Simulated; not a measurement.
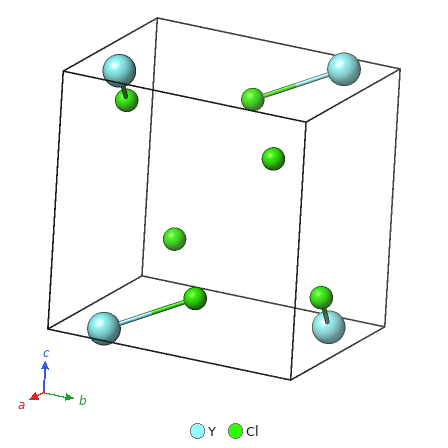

System: Yb on Y in YCl₃. The picture shows the cell.

Starting cell:
```yaml
crystal:
  lattice:
    - [3.49480, -6.04590, 0.00630]
    - [3.49480, 6.04590, 0.00630]
    - [-2.28950, 0.00000, 6.76150]
  atoms:
    - { symbol: Y, position: [0.16660, 0.83340, 0.00000] }
    - { symbol: Y, position: [0.83340, 0.16660, 0.00000] }
    - { symbol: Cl, position: [0.94650, 0.57200, 0.22070] }
    - { symbol: Cl, position: [0.42800, 0.05350, 0.77930] }
    - { symbol: Cl, position: [0.80370, 0.80370, 0.77820] }
    - { symbol: Cl, position: [0.19630, 0.19630, 0.22180] }
    - { symbol: Cl, position: [0.57200, 0.94650, 0.22070] }
    - { symbol: Cl, position: [0.05350, 0.42800, 0.77930] }
```

Method: plane-wave DFT with PAW datasets, no spin-orbit coupling: charge states of a defect in a supercell, each relaxed, energies with the Fermi level at the host's valence band top, point-charge and alignment terms added, levels over that top; states with a carrier in a band of the host get no energy and no level, and a charge is named only where none of them lies lower; host gap over the whole zone. Level: PBE.

- host atoms in supercell: 32
- wave cutoff: 420 eV
- k mesh: 2×2×2
- k shift: (0.5, 0.5, 0.5) (mesh steps)
- xc grid: 2
- gaussian smearing: 0.02 eV
- start displacement: 0 Å
- electrons started on: no chosen atoms
- host gap: 5.003 eV

Predict the formation energy of each charge state against the Fermi level.

The stable charge changes at 2.63 eV (0/−1) above the valence band top. Of the charges run, the lowest is 0 at the valence band top, 0 at mid-gap and −1 at the conduction band bottom, 5.00 eV higher. With the Fermi level at mid-gap the formation energy is 1.6 eV against the elements' standard states.

| charge | formation energy with the Fermi level at the valence band top (eV) |
| --- | --- |
| 0 | 1.63 |
| −1 | 4.26 |

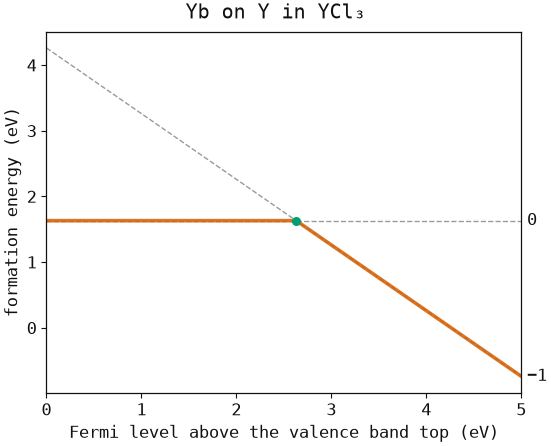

The thick line follows the lowest charge state; the axis spans the host's computed gap.

Caveats: 4f shell without a U, which puts 4f levels too near the Fermi level; no random start, atoms held to the supercell's symmetry; open f or d shells may hold a state above the lowest; potential alignment in doubt; small supercell.

Wall-clock times with 32 atoms in the input: PBE single point, 6.4 s; PBE relaxation (2 runs), 1.9 to 3.1 min each. They ran on 8 threads of Arm Neoverse V1. Launch command: `dft run input.yaml --threads 8 --pin off --max-ram 14336MiB --backend cpu --events-out ev --progress --plain --runs-dir out`. This isn't a like-for-like benchmark. The machines were shared, and the program was a development build.
